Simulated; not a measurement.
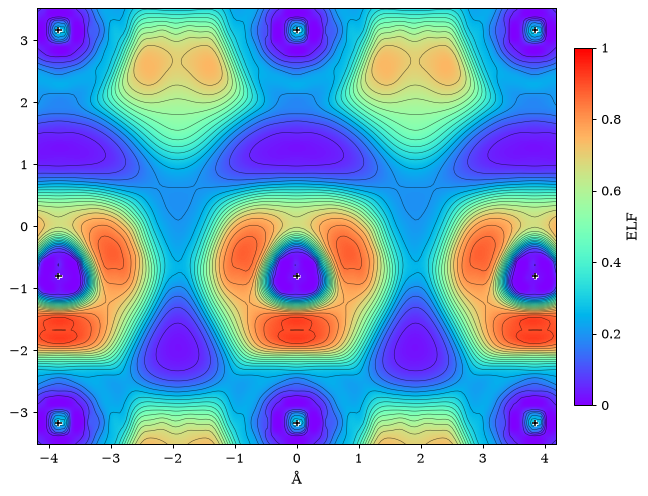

The ELF on a plane through atoms (crosses mark nuclei in the plane).

These are results of an electronic-structure code, Kohn-Sham DFT of a periodic cell, PBE0, built-in PAW, not measurements.

Candidates:
A. GaP, a = 3.84 Å, b = 3.84 Å, c = 6.33 Å, α = 90.00°, β = 90.00°, γ = 120.00°. Space group P6₃mc; a structure from a database of computed crystals, not necessarily the ambient phase.
B. CaF2, a = 5.46 Å, b = 5.46 Å, c = 5.46 Å, α = 90.00°, β = 90.00°, γ = 90.00°. Space group Fm-3m.

**Which candidate gave the map?**

Candidate A: GaP on the (100) plane of the conventional cell, which holds Ga and P. Ga–P (2.37 Å): the ELF peaks at about 0.95 in the valence shell of P, 0.7 Å from its nucleus, and is about 0.80 at the midpoint.

Timing: of two timed runs behind this (PBE0 band structure), the shorter needed 44 s of wall time and the longer 2.2 min, on one NVIDIA H100 GPU, with 2 threads of AMD EPYC 7R13 (Zen 3). Shared hosts; development build.
